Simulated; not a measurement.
## Geometry relaxation of C9H (part 3 of 3)

Continued. System: C9H (slab, 10 atoms in the cell). Method: DFT PBE+D3(BJ), scalar-relativistic, plane waves, PAW, no spin polarisation; cutoff 420 eV, 12×12×1 k-mesh, Gaussian smearing of 0.1 eV. The structure derives from a Materials Project entry. The input holds or restrains some coordinates. It belongs to a series of runs on one base structure; here: CH put at a bridge C-C site.

Geometry of the input (Å; fractional positions):
```
2.4655  0.0000  0.0000
-1.2328  2.1341  0.0000
0.0000  0.0000  30.2985
C  0.0833  0.1666  0.2805
C  0.4167  0.8334  0.2805
C  0.5833  0.1666  0.3927
C  0.9167  0.8334  0.3927
C  0.0833  0.1666  0.5049
C  0.4167  0.8334  0.5049
C  0.5833  0.1666  0.6171
C  0.9167  0.8334  0.6171
C  0.7500  1.0000  0.6620
H  0.7500  1.0000  0.6983
```

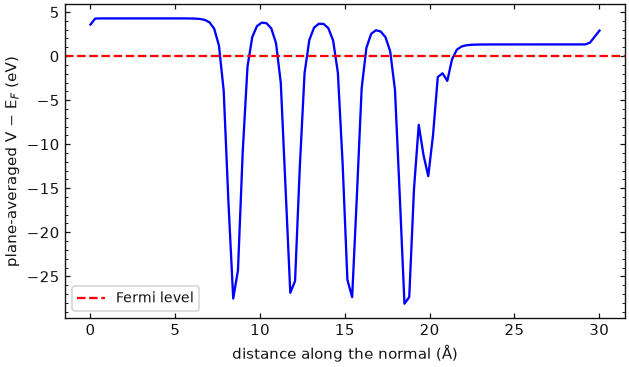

*Plane average of the electrostatic potential energy of an electron across the cell, from the Fermi level.*

The vacuum level lies 1.33 eV above the Fermi level on the upper side and 4.28 eV on the lower.

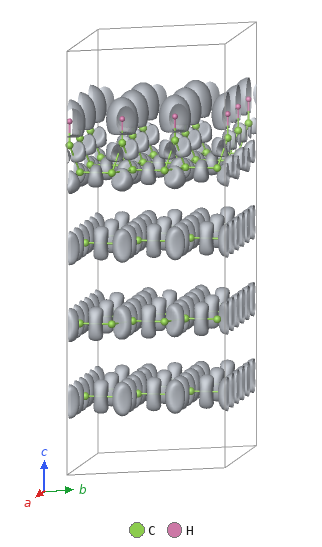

*Isosurface of the ELF at 0.75 (grey), seen slightly off an axis. Only the valence region is drawn (cores and ρ < 0.01 e/Å³ removed). Sticks mark near contacts.*

Values along some short contacts: C–H (1.07 Å): the ELF climbs to about 1 towards the hydrogen, as it does in any bond to H (a covalent bond by its length). C–C (1.41 Å): the ELF peaks at about 0.85 between the atoms, which marks a shared electron pair. The plotted fields are those of the smooth pseudo-waves, so they aren't physical inside the PAW spheres.

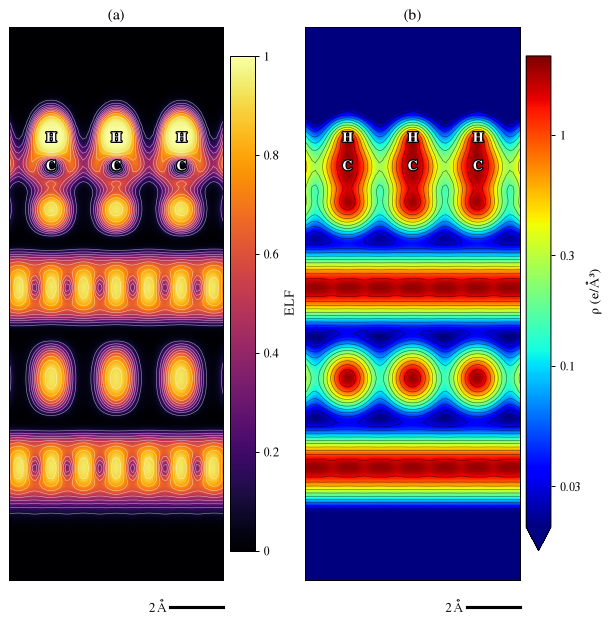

*(a) ELF; (b) valence pseudo-density on the (11̄0) plane of the calculation cell, a cut from vacuum to vacuum.*

The section cuts through C and H sites. C–H (1.07 Å): the density is about 2 e/Å³ at the midpoint; the ELF climbs to about 1 towards the hydrogen; a covalent bond by its length. The density dies away to nearly zero in the vacuum.

**Summary**

- outcome: converged under the restraints of the input
- electrons treated: 37
- free energy: −2270.1206 eV
- work function, top face: 1.33 eV
- work function, bottom face: 4.28 eV
- Fermi energy: 2.445 eV
- gap on the k-point mesh: none (metallic)
- final volume: 159.43 Å³
- work function (upper face): 1.33 eV
- largest force (length of the vector) at the end, held atoms and coordinates included: 0.029 eV/Å
- hardware: 2 threads of Intel Xeon @ 2.50GHz (Skylake/Cascade Lake), 32 GiB of memory available, shared host
- wall time: 1.7 min (CPU time 3.4 min)
- peak memory: 0.64 GiB

**Notes**

Notes on the run: the exchange-correlation potential is rough where the density is thin.
